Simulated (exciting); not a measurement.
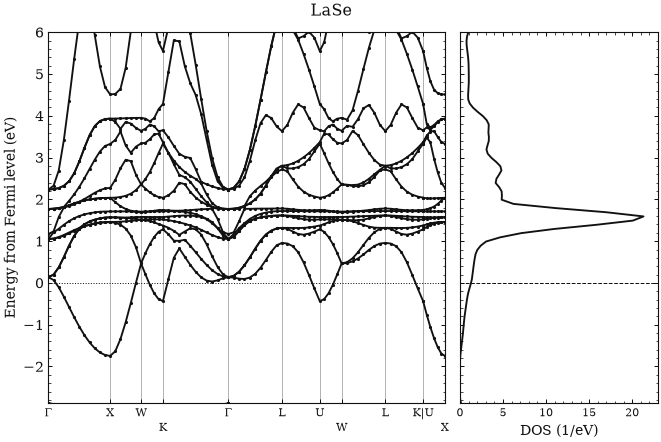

Describe the figure.

Band structure and density of states of rocksalt LaSe, space group Fm-3m, 2 atoms in the primitive cell (cubic a = 6.060 Å). Computed with exciting sodium: LDA, all-electron LAPW+lo, shipped species files, valence relativity iora*, no spin polarisation, no spin-orbit coupling, 8×8×8 k mesh, Fermi-Dirac smearing of 0.05 eV. Energies are counted from the Fermi level.

A metal: 1 band crosses the Fermi level along this path. At X the nearest levels lie 1.75 eV below and 1.45 eV above the Fermi level. The density of states at the Fermi level is about 1.2 per eV and cell (mean within 0.25 eV), or 0.62 per atom.

An odd number of electrons without spin polarisation forces a metal. Spin-orbit coupling is left out, which matters for La and Se. Bands are joined in order of energy, so crossings between the computed points show as kinks or gaps.

Cost: a run of the LDA band structure behind this (2 atoms in its input) needed 4.3 min of wall time on one thread of Arm Neoverse V2. Launch command: `OMP_NUM_THREADS=1 exciting_smp`. The host was shared, so the time is rough.
